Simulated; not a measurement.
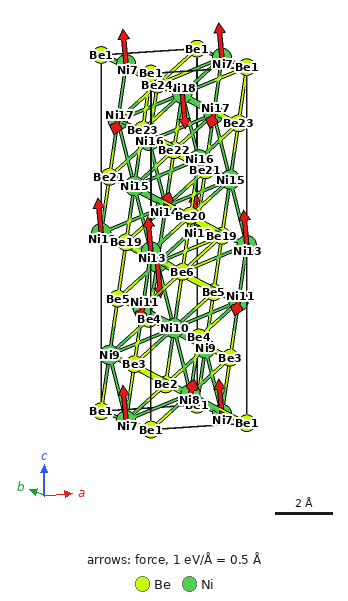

Starting geometry of an interface cell of composition BeNi with the computed forces as red arrows. A ball-and-stick model of the cell of the calculation, seen from a free direction.

Case: antiphase boundary on (2 1 1), species swapped.

All numbers below come from DFT PBE, scalar-relativistic, plane waves, PAW. Set-up: plane-wave cutoff 420 eV; k-point mesh 10 × 8 × 3; occupations gaussian; smearing width 0.1 eV; no spin polarisation; cell relaxed at fixed a, b, alpha, beta, gamma; force threshold 0.02 eV/Å; at most 45 steps.

What follows when this structure is relaxed?

Answer. It isn't relaxed: the largest force vector, on Ni atoms, is 2.56 eV/Å. The final displacements follow the starting forces only in part (cosine between the two patterns 0.64). The energy falls by 1.024 eV per cell of the calculation in 5 accepted moves (6 points after the start). The largest force component goes from 2.5 to 0.0088 eV/Å. Pressure: 4.54 GPa at the start and −2.06 GPa at the end. At 1 point the geometry stayed and the basis and grid were re-selected for the new cell (energy shift of 1.5 meV per cell of the calculation at most each time). The largest moves relative to the cell, 0.16 Å, are those of Ni atoms. By element the largest moves are Ni 0.16 Å, Be 0.15 Å. The drawn cell changes as follows: a unchanged at 3.693 Å, b unchanged at 4.523 Å, c 12.792 → 13.119 Å (+2.6 %); the volume changes by +2.6 %. Near-neighbour distances that change, for instance: Ni–Ni 2.261 → 2.471 Å, Be–Ni 2.261 → 2.439 Å, Be–Ni 2.611 → 2.515 Å, Ni–Ni 2.611 → 2.515 Å.

Time and hardware: the PBE cell relaxation behind this (24 atoms in its input) took 8.8 min of wall time on 4 threads of Arm Neoverse V1, with a peak memory of 2.2 GiB. The command was `dft run input.yaml --threads 4 --pin off --max-ram 9216MiB --backend cpu --events-out ev --progress --plain --runs-dir out`. The host was shared, so the time is rough. The program was a development build.
